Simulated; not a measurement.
**Run report: InGaP₂, single-point calculation**

System: InGaP₂ (16 atoms in the cell).
Method: DFT, r2SCAN, plane waves, PAW, no spin polarisation.

The structure derives from a Materials Project entry. Some settings of this run were made unusual or wrong on purpose. Figures and captions count atoms from 1; the log counts them from 0 in places.

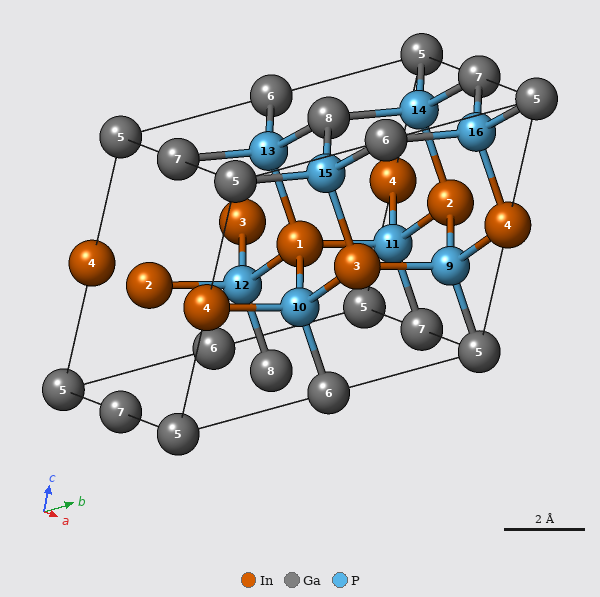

**Figure 1.** The structure (ball-and-stick view of the cell of the calculation, seen slightly off an axis; atoms are numbered from 1 in the order of the input). An atom can appear more than once, as a periodic image. Near neighbours in the periodic cell (some may lie outside the picture): In has 4 P at 2.50 to 2.55 Å; Ga has 4 P at 2.35 to 2.43 Å; P has 1 Ga at 2.35 Å and 3 In at 2.50 Å; P has 3 Ga at 2.43 Å and 1 In at 2.55 Å.

## Input file
```yaml
crystal:
  lattice:
    - [4.0137892383, 6.9520868916, 0.0]
    - [-4.0137892383, 6.9520868916, 0.0]
    - [0.0, 4.6347245944, 6.5882293356]
  atoms:
    - { symbol: In, position: [0.4993938269, 0.4993938269, 0.5018185193] }
    - { symbol: In, position: [0.4993938269, 0.9993938269, 0.5018185193] }
    - { symbol: In, position: [0.9993938269, 0.4993938269, 0.5018185193] }
    - { symbol: In, position: [0.9993938269, 0.9993938269, 0.5018185193] }
    - { symbol: Ga, position: [0.9997608698, 0.9997608698, 0.0007173905] }
    - { symbol: Ga, position: [0.9997608698, 0.4997608698, 0.0007173905] }
    - { symbol: Ga, position: [0.4997608698, 0.9997608698, 0.0007173905] }
    - { symbol: Ga, position: [0.4997608698, 0.4997608698, 0.0007173905] }
    - { symbol: P, position: [0.8806980847, 0.8806980847, 0.357905746] }
    - { symbol: P, position: [0.8806980847, 0.3806980847, 0.357905746] }
    - { symbol: P, position: [0.3806980847, 0.8806980847, 0.357905746] }
    - { symbol: P, position: [0.3806980847, 0.3806980847, 0.357905746] }
    - { symbol: P, position: [0.3701482186, 0.3701482186, 0.8895553442] }
    - { symbol: P, position: [0.3701482186, 0.8701482186, 0.8895553442] }
    - { symbol: P, position: [0.8701482186, 0.3701482186, 0.8895553442] }
    - { symbol: P, position: [0.8701482186, 0.8701482186, 0.8895553442] }
basis:
  ecutwfc: 500
kpoints:
  mp_grid: { grid: [6, 5, 5] }
hamiltonian:
  xc: r2scan
scf:
  occupations: { method: gaussian, width: 0.05 }
  max_iter: 100
output:
  forces: true
  eigenvalues: true
  stress: true
```

Run as:
```bash
dft run input.yaml --threads 2 --pin off --max-ram 5120MiB --backend cpu --events-out ev --progress --plain --runs-dir out
```

## Log
```
Warning: crystal.symmetry: narrowed to the stabiliser of the k-point mesh — unitary ops 24 → 4; excluded 20 operations that carry a point of the 6×5×5 mesh (shift [0, 0, 0]) off the mesh (the run samples exactly the mesh kpoints.mp_grid names, as under crystal.symmetry.detect: false, and its converged state has the mesh's symmetry, not the crystal's; ε∞, the Born charges and the force constants of a linear response (`dielectric:` by the response, `phonons.method: dfpt`) are averaged over those of the crystal's operations that the state keeps within a tolerance, where `mesh_tensors`, `unaveraged_element` or `gamma_mean_max_change_ev_ang2` stands beside them; a row that `dielectric.field_direction` solves alone is averaged likewise, with nothing beside; a Γ-centred mesh of equal divisions is mapped onto itself by every operation and keeps the whole group, as does a half-shifted one under kpoints.further_shifts: images)
Engine: dft, x86_64-unknown-linux-gnu
Pseudopotentials: kind: paw
Pseudopotential: In, paw, valence charge 13, recommended cutoff 500 eV (meta_gga), In.paw
Pseudopotential: Ga, paw, valence charge 13, recommended cutoff 500 eV (meta_gga), Ga.paw
Pseudopotential: P, paw, valence charge 5, recommended cutoff 500 eV (meta_gga), P.paw
Functional definition: r2SCAN
  parameter k0 = 0.174
  parameter k1 = 0.065
  parameter a1 = 4.9479
  exchange = r2scan_x(k0 = k0, k1 = k1, a1 = a1)
  correlation = r2scan_c
Crystal: 16 atoms, lattice volume = 367.679 Å³
Basis set: ecut = 500 eV, 9379 PW (Γ), exchange–correlation on 240×240×240 points (64 copies of the dense FFT grid, shifted against one another)
Bands: 88, of which v1, the nominal top of the filled ones, is band 72 counted from 1 (71 counted from 0)
Symmetry: 4 space group operations
k-points: 76 of 150 (time reversal used)
Non-local potential: In, projectors of the file, l = 0: 2, l = 1: 2, l = 2: 2, l = 3: 2
Non-local potential: Ga, projectors of the file, l = 0: 2, l = 1: 2, l = 2: 3, l = 3: 1
Non-local potential: P, projectors of the file, l = 0: 2, l = 1: 2, l = 2: 2
PAW form: soft (Blöchl's): semilocal exchange-correlation on the pseudo side does not see the compensation charge
PAW frozen core: In, regenerated for the run's functional (the file was generated under x = pbe(κ = 0.804, μ = 0.2195149727645171), c = pbe(β = 0.06672455060314922))
PAW frozen core: Ga, regenerated for the run's functional (the file was generated under x = pbe(κ = 0.804, μ = 0.2195149727645171), c = pbe(β = 0.06672455060314922))
PAW frozen core: P, regenerated for the run's functional (the file was generated under x = pbe(κ = 0.804, μ = 0.2195149727645171), c = pbe(β = 0.06672455060314922))
PAW one-centre angular grid: In, 590 points (default); XC on 289 of its mesh's 2783 points in the sphere
PAW one-centre angular grid: Ga, 590 points (default); XC on 160 Gauss nodes
PAW one-centre angular grid: P, 302 points (default); XC on 160 Gauss nodes
Initial density: superposition of atomic densities (neutral atoms: chi_scale 0, normalization atom), corrected by the library's trained network
Initial wavefunctions: pseudopotential atomic-orbital guess
Functional: x = r2scan, c = r2scan; τ floored in thin density (d = 2e-4 eV/Å³)
SCF iter   1: F=—  HF=-43688.171050 eV  |F-HF|=—  |Δ(HF+E_count)|=         —  Δρ=7.71e-3  dr2=1.55e-1  dr2_τ=7.46e-2  ethr=1.77e-3  ⟨swp⟩=8.2  Hψ=30325  notcnv=0  defer=22
preconditioner: auto → Resta (q_TF=auto, 2.334 Å⁻¹)  ε∞=3.6  [insulator: Δε(μ)=1.056 eV  Ē_g=14.315 eV  σ=0.050 eV  W_gap=1.00  n_scr=64 (ndim 8)  ℏωp=23.2 eV  f_vac=0.017  D(μ)=0.00/eV (n_scr^D=0)  ε∞_Penn≈3.6]
SCF iter   2: F=—  HF=-43688.230166 eV  |F-HF|=—  |Δ(HF+E_count)|=   5.91e-2  Δρ=2.38e-3  dr2=1.47e-2  dr2_τ=7.12e-4  ethr=1.07e-4  ⟨swp⟩=2.9  Hψ=14199  notcnv=0  defer=684
SCF iter   3: F=—  HF=-43688.227930 eV  |F-HF|=—  |Δ(HF+E_count)|=   2.24e-3  Δρ=1.65e-3  dr2=5.48e-3  dr2_τ=1.11e-4  ethr=1.02e-5  ⟨swp⟩=2.0  Hψ=11372  notcnv=0  defer=304
automatic band count: iteration 3 solves 83 bands in place of 88: the levels show a gap, and the empty bands left out lie too high to hold charge; the band table lists the bands solved (type scf.n_extra_bands for more)
SCF iter   4: F=—  HF=-43688.228378 eV  |F-HF|=—  |Δ(HF+E_count)|=   4.48e-4  Δρ=3.68e-4  dr2=4.54e-4  dr2_τ=1.34e-5  ethr=3.81e-6  ⟨swp⟩=2.7  Hψ=10884  notcnv=0  defer=304
SCF iter   5: F=—  HF=-43688.228487 eV  |F-HF|=—  |Δ(HF+E_count)|=   1.09e-4  Δρ=7.19e-5  dr2=2.52e-5  dr2_τ=1.09e-6  ethr=3.16e-7  ⟨swp⟩=2.1  Hψ=7894  notcnv=0  defer=304
SCF iter   6: F=—  HF=-43688.228526 eV  |F-HF|=—  |Δ(HF+E_count)|=   3.92e-5  Δρ=1.61e-5  dr2=2.01e-6  dr2_τ=6.34e-8  ethr=1.75e-8  ⟨swp⟩=3.0  Hψ=14376  notcnv=0  defer=304
SCF iter   7: F=—  HF=-43688.228527 eV  |F-HF|=—  |Δ(HF+E_count)|=   4.28e-7  Δρ=4.88e-6  dr2=1.06e-7  dr2_τ=8.87e-9  ethr=1.39e-9  ⟨swp⟩=3.0  Hψ=12186  notcnv=0  defer=304
SCF iter   8: F=-43688.228527 eV  HF=-43688.228527 eV  |F-HF|=2.18e-10  |Δ(HF+E_count)|=   3.64e-8  Δρ=1.15e-6  dr2=5.90e-9  dr2_τ=7.12e-10  ethr=6.94e-11  ⟨swp⟩=11.1  Hψ=24414  notcnv=0
SCF 1 converged in 8 iterations: F = -43688.228527 eV  dr2 = 5.90e-9
  greatest PAW one-centre occupation: 0.994 electrons in one spin orbital (limit 2), on the Ga atom at site 7 (counted from 0), in its partial waves of l = 2
SCF converged after 8 iterations
Free energy (F): -43688.228527 eV
Harris-Foulkes:  -43688.228527 eV  (|F-HF|=2.18e-10)
Internal energy: -43688.228527 eV  (E = F + TS)
E sigma→0 (E₀):  -43688.228527 eV
Fermi energy:    7.366016 eV
--- Per-component energies (eV) ---
  E_band       = -535.707465
  E_kinetic    = 1991.748809
  E_local      = -14536.887004  (includes V_loc(G=0)·N_el)
  E_nonlocal   = 3449.088140
  E_hartree    = 6351.447045
  E_xc         = -1517.972928
  E_vxc        = -1181.525702  (∫ρ·V_xc dr)
  E_paw        = -29366.973143  (= ΣΔE_a)
  E_vpaw       = -3025.882998  (= ΣTr[D̂ρ^β])
  E_aug_tail   = -0.000112  (compensation charges beyond the density's cutoff)
  E_vtau       = 64.859274  (kinetic-family band-sum trace: ∫τ·v_τ [+ j·A + Jᵃ·Aᵃ] dr)
  E_ewald      = -10059.202500
  E_core_change = 0.523167  (= ΣΔE_core)
  E_smearing   = -0.000000  (= −TS)
  E_closure    = -0.000000  (closes the sum)
  Σ components = -43688.228527   (vs F -43688.228527, Δ=0.00e0)
--- Forces (eV/Å), atoms counted from 1 ---
  atom   1  In    -0.00001712     0.00002736     0.00109472
  atom   2  In    -0.00001712     0.00002736     0.00109472
  atom   3  In    -0.00001712     0.00002736     0.00109472
  atom   4  In    -0.00001712     0.00002736     0.00109472
  atom   5  Ga    -0.00007218     0.00000893     0.00083224
  atom   6  Ga    -0.00007218     0.00000893     0.00083224
  atom   7  Ga    -0.00007218     0.00000893     0.00083224
  atom   8  Ga    -0.00007218     0.00000893     0.00083224
  atom   9  P      0.00006409    -0.00000348    -0.00112534
  atom  10  P      0.00006409    -0.00000348    -0.00112534
  atom  11  P      0.00006409    -0.00000348    -0.00112534
  atom  12  P      0.00006409    -0.00000348    -0.00112534
  atom  13  P      0.00002514    -0.00003273    -0.00079338
  atom  14  P      0.00002514    -0.00003273    -0.00079338
  atom  15  P      0.00002514    -0.00003273    -0.00079338
  atom  16  P      0.00002514    -0.00003273    -0.00079338
  max |Σ_I F_I| component: 3.30e-5 eV/Å
--- Stress (GPa, compression-positive) ---
       -0.005670      -0.000614       0.000479
       -0.000614      -0.004761       0.000208
        0.000479       0.000208      -0.014981
  P = ⅓ Tr σ = -0.0085 GPa (-0.085 kbar)
--- Band table (eV; the first three rows and the last of 76) ---
  k-point 0: bands = ["-8.4202", "-8.4202", "-8.4202", "-8.4106", "-8.3742", "-8.3741", "-8.3741", "-8.3385", "-8.3385", "-8.3134", "-8.3134", "-8.3134", "-8.2789", "-8.2789", "-8.2789", "-8.2649", "-8.2649", "-8.2570", "-8.2570", "-8.2570", "-8.0695", "-8.0695", "-8.0695", "-7.9799", "-7.9123", "-7.9122", "-7.8660", "-7.8660", "-7.8660", "-7.8476", "-7.8476", "-7.8476", "-7.7769", "-7.7769", "-7.7769", "-7.7454", "-7.7454", "-7.7170", "-7.7170", "-7.7170", "-5.6950", "-3.7768", "-3.7768", "-3.7768", "-3.7377", "-2.9552", "-2.9552", "-2.9552", "0.1036", "0.1036", "0.1036", "0.3819", "0.7378", "0.7378", "0.7378", "4.1186", "4.1186", "4.1186", "4.1302", "4.1302", "4.1302", "5.5505", "5.5505", "5.6127", "5.6127", "5.6127", "5.7436", "5.7436", "5.7436", "6.6097", "6.8229", "6.8229", "7.9076", "8.3925", "8.3925", "8.3925", "8.7378", "8.7378", "8.7378", "8.9243", "9.1188", "9.1188", "9.1188"]
  k-point 1: bands = ["-8.4182", "-8.4182", "-8.4182", "-8.4093", "-8.3730", "-8.3730", "-8.3730", "-8.3382", "-8.3381", "-8.3129", "-8.3129", "-8.3129", "-8.2782", "-8.2782", "-8.2782", "-8.2646", "-8.2646", "-8.2568", "-8.2568", "-8.2568", "-8.0719", "-8.0719", "-8.0719", "-7.9834", "-7.9129", "-7.9128", "-7.8664", "-7.8664", "-7.8664", "-7.8485", "-7.8485", "-7.8485", "-7.7781", "-7.7781", "-7.7781", "-7.7456", "-7.7456", "-7.7172", "-7.7171", "-7.7171", "-5.5732", "-4.0310", "-3.7357", "-3.7357", "-3.7357", "-3.0636", "-3.0636", "-3.0636", "0.2570", "0.2571", "0.2571", "0.9026", "0.9026", "0.9026", "0.9063", "3.8450", "3.8450", "3.8450", "4.2170", "4.2170", "4.2170", "4.9791", "4.9791", "4.9791", "5.4971", "5.5613", "5.5613", "5.5613", "5.6111", "5.6111", "6.6990", "6.6990", "8.2275", "8.7156", "8.7156", "8.7156", "9.3226", "9.3226", "9.3226", "9.3652", "9.6342", "9.6342", "9.6342"]
  k-point 2: bands = ["-8.4150", "-8.4150", "-8.4150", "-8.4073", "-8.3711", "-8.3710", "-8.3710", "-8.3376", "-8.3376", "-8.3120", "-8.3120", "-8.3120", "-8.2772", "-8.2772", "-8.2772", "-8.2641", "-8.2641", "-8.2564", "-8.2564", "-8.2564", "-8.0758", "-8.0758", "-8.0758", "-7.9891", "-7.9138", "-7.9138", "-7.8671", "-7.8671", "-7.8671", "-7.8498", "-7.8498", "-7.8498", "-7.7801", "-7.7800", "-7.7800", "-7.7459", "-7.7459", "-7.7174", "-7.7174", "-7.7174", "-5.2411", "-4.5928", "-3.6312", "-3.6312", "-3.6312", "-3.2673", "-3.2672", "-3.2672", "0.5218", "0.5218", "0.5218", "1.2191", "1.2191", "1.2191", "2.1585", "3.5439", "3.5439", "3.5439", "3.8094", "4.0116", "4.0116", "4.0116", "4.4528", "4.4528", "4.4528", "5.2004", "5.2004", "5.2004", "5.7424", "5.7424", "6.4732", "6.4732", "8.3596", "9.0121", "9.0121", "9.0121", "9.6548", "9.9878", "9.9878", "9.9878", "10.9746", "10.9746", "10.9746"]
  k-point 75: bands = ["-8.4086", "-8.4085", "-8.4083", "-8.4073", "-8.3781", "-8.3722", "-8.3610", "-8.3564", "-8.3254", "-8.3216", "-8.3168", "-8.3154", "-8.2730", "-8.2722", "-8.2720", "-8.2707", "-8.2631", "-8.2625", "-8.2617", "-8.2613", "-8.0575", "-8.0509", "-8.0322", "-8.0203", "-7.8973", "-7.8919", "-7.8807", "-7.8802", "-7.8706", "-7.8702", "-7.8556", "-7.8552", "-7.7707", "-7.7688", "-7.7662", "-7.7632", "-7.7392", "-7.7380", "-7.7354", "-7.7336", "-4.7929", "-4.6006", "-4.2350", "-4.1278", "-3.6090", "-3.3697", "-3.0313", "-2.9905", "0.4568", "0.5689", "0.8517", "1.3660", "1.9632", "2.0530", "2.7388", "2.9556", "3.0685", "3.1992", "3.4601", "3.4670", "3.9074", "4.1127", "4.1857", "4.2360", "4.7405", "4.8415", "5.0353", "5.1015", "5.2285", "5.4362", "5.6440", "6.0063", "9.3651", "9.4955", "10.2890", "10.3312", "10.3792", "10.4327", "10.5178", "10.6111", "10.6176", "11.0285", "11.1625"]
```

## What the run reported

```tsv
quantity	value
outcome	converged
space group (tolerance 0.01 Å)	R3m (160)
electrons treated	144
free energy	−43688.2285 eV
Fermi energy	7.366 eV
gap on the k-point mesh	1.08 eV
pressure	−0.01 GPa
largest force (length of the vector)	0.001 eV/Å
hardware	2 threads of Intel Xeon @ 2.50GHz (Skylake/Cascade Lake), 32 GiB of memory available, shared host
wall time	4.3 min (CPU time 8.3 min)
peak memory	2.8 GiB
```

A setting was made wrong on purpose: a mesh that breaks the symmetry (`kpoints.mp_grid.grid`). It hardly changed the energy here: the run converged to that of the sound run within 1 meV per atom. The program warns: the k-point mesh lowers the symmetry that the run can use.
